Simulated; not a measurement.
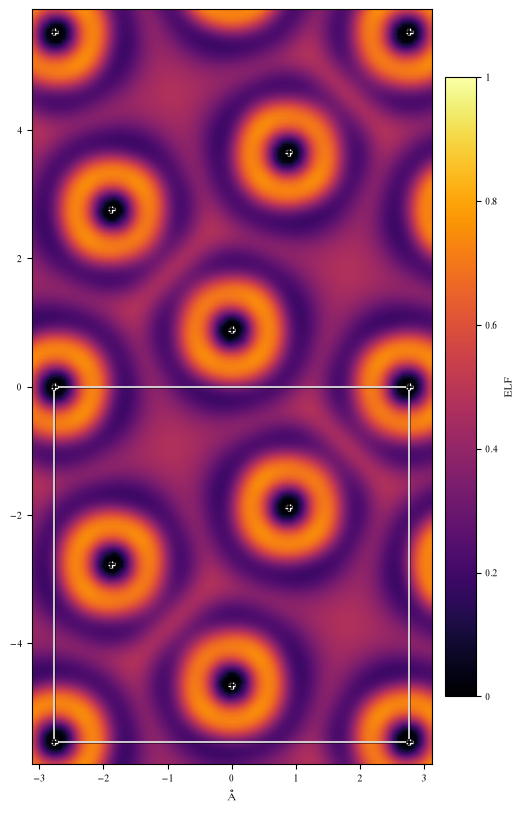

The electron localisation function on a plane through atoms (crosses mark nuclei in the plane).

Theory: DFT PBEsol, scalar-relativistic, plane waves, PAW.

Candidates:
A. BiPbIO₂, a = 4.01 Å, b = 4.01 Å, c = 13.62 Å, α = 90.00°, β = 90.00°, γ = 90.00°. Space group I4mm; a structure from a database of computed crystals, not necessarily the ambient phase.
B. BW₂, a = 5.54 Å, b = 5.54 Å, c = 4.75 Å, α = 90.00°, β = 90.00°, γ = 90.00°. Space group I4/mcm.
C. SrSn₂As₂, a = 4.21 Å, b = 4.21 Å, c = 26.44 Å, α = 90.00°, β = 90.00°, γ = 120.00°. Space group R-3m.

**Which system is this?**

Candidate B: BW₂ on the (001) plane of the conventional cell, which holds W. W–W (2.66 Å): the ELF is about 0.45 at the midpoint. W–W (2.91 Å): the ELF is about 0.35 at the midpoint.

Run times: 3 timed runs behind this (PBEsol cell relaxation; inputs of 5 to 6 atoms) took 26 s to 2.7 min of wall time each, on 2 to 4 threads of various AMD EPYC and Intel Xeon processors. The hosts were shared, and the program was a development build.
